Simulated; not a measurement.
System: Ti (space group P6_3/mmc).

Method: plane-wave DFT, no spin polarisation; energies at scaled volumes of the given cell, shape and fractions fixed, counted from the fit's minimum, third-order Birch-Murnaghan fit. All runs: no spin polarisation.

- occupations: Fermi–Dirac
- smearing width: 0.05 eV
- potentials: built-in PAW
- wave cutoff: 420 eV
- density cutoff: 1680 eV

Settings that differ: PBEsol0: k mesh 5×5×3; PBE: k mesh 10×10×6.

What does the calculation give for the energy against volume, with one curve for each functional? The cases: PBEsol0; PBE.

The fitted equilibrium volumes, smallest first, are PBEsol0 16.646, PBE 17.400 Å³/atom. The fitted bulk moduli, smallest first, are PBE 111.2, PBEsol0 136.4 GPa.

PBEsol0:
```csv
volume (Å³/atom),energy (meV/atom)
16.58,0.12
16.93,2.01
17.28,9.78
17.64,22.87
17.99,40.80
18.34,63.09
18.69,89.35
```

PBE:
```csv
volume (Å³/atom),energy (meV/atom)
16.58,14.52
16.93,4.59
17.28,0.28
17.64,1.08
17.99,6.56
18.34,16.32
18.69,29.96
```

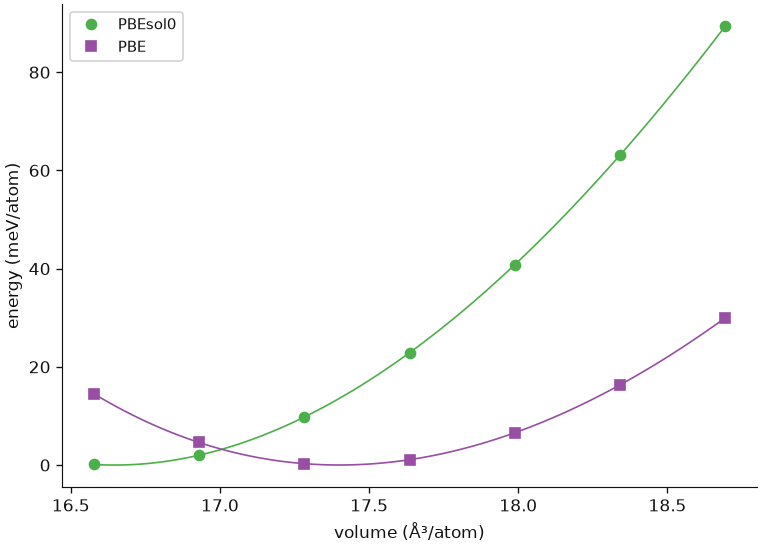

Caveats: coarse k mesh (PBEsol0); the atomic fractions, and in a volume scan the shape, are frozen while scaling, which makes layered, chain and framework solids too stiff.

Wall time of the runs with 2 atoms in the input: PBE single point (7 runs), 1.3 to 2.4 s each on one thread; PBEsol0 single point (7 runs), 8.1 to 12 s each on 2 threads; PBE equation of state, 12 s on one thread; PBEsol0 equation of state, 65 s on 2 threads. They ran on Arm Neoverse V2 or Intel Xeon at 2.3 GHz. This isn't a like-for-like benchmark. The hosts were shared with other jobs. The program was a development build.
